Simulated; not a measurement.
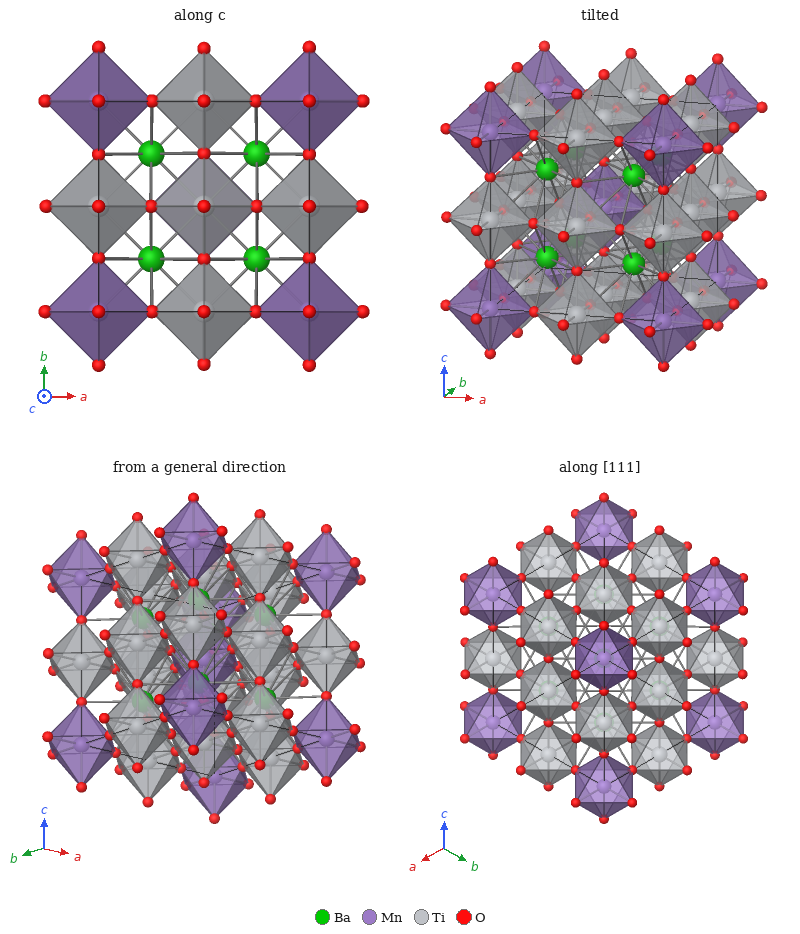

View along the c axis, slightly off an axis, from a general direction and along [111], drawn as a polyhedral model. The conventional unit cell is outlined; an atom on or near a face, edge or corner is repeated at each equivalent position. Some atoms of the next cells are drawn as well.

Edges and angles: a = 8.012 Å, b = 8.012 Å, c = 8.012 Å, α = 90.00°, β = 90.00°, γ = 90.00°.

The composition is Ba$_{4}$Ti$_{3}$MnO$_{12}$.

### What kind of lattice is this?

Body-centred cubic.

### What is the coordination of Ti?

Six O in an octahedral arrangement at about 2.0 Å.

### What are the neighbours of Mn?

Six O in an octahedral arrangement at about 2.0 Å.

### What kind of network do the bonds form?

The bonds build a three-dimensional framework.

### Which coordination polyhedra are shown, and how do they join?

The polyhedra are MnO6 octahedra and TiO6 octahedra; they share corners.

Its origin is a structure as deposited in the Crystallography Open Database, repeated into a supercell with a point defect put in. The atoms were relaxed in a fixed cell with the program, DFT, PBE, plane-wave PAW, scalar-relativistic.

Run time: the run behind this (20 atoms in its input) needed 5 min of wall time on one thread of Arm Neoverse V2, with a peak memory of 0.88 GiB. Launch command: `dft run input.yaml --threads 1 --pin off --max-ram 3072MiB --backend cpu --events-out ev --progress --plain --runs-dir out`. The host was shared, and the program was a development build.
